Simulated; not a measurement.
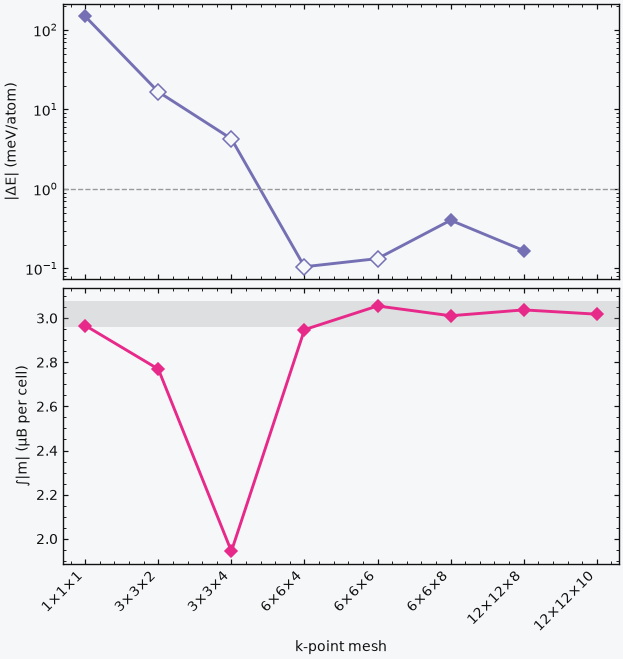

Convergence test: the k-point mesh is varied and all else is held.
- system: Co₃W (P6_3/mmc, 8 atoms in the cell)
- method: DFT PBE, scalar-relativistic, plane waves, PAW; cutoff 420 eV, Gaussian smearing of 0.1 eV, collinear spins
ΔE is the free energy less its value at the densest setting, 12×12×10.
Dashed lines or grey bands mark the tolerance: 1 meV/atom and 0.06 μB per cell.
On logarithmic panels, open markers lie below the reference value and filled ones above.
The atoms sit off their equilibrium sites.

From which setting is the free energy converged to 1 meV/atom?

Answer. The free energy is within 1 meV/atom of the densest setting's value from 6×6×4 on. It is off by 150 meV/atom at 1×1×1, 17 meV/atom at 3×3×2 and 4.3 meV/atom at 3×3×4. The system is metallic at this level.

How does the absolute moment ∫|m| behave (tolerance 0.06 μB per cell)?

Answer. The absolute moment ∫|m| is within 0.06 μB per cell of the densest setting's value from 6×6×6 on. The agreement at 1×1×1 is by chance. It is 2.97 μB per cell at 1×1×1, 1.94 μB per cell at 3×3×4, 2.95 μB per cell at 6×6×4 and 3.02 μB per cell at 12×12×10.

Run times: 8 timed runs behind this (PBE single point; inputs of 8 atoms) took 5.5 s to 4.2 min of wall time each (median 56 s), on 2 threads of AMD EPYC (Zen 3) or Intel Xeon at 2.5 GHz (Skylake/Cascade Lake). The hosts were shared, so the times are rough. The program was a development build.
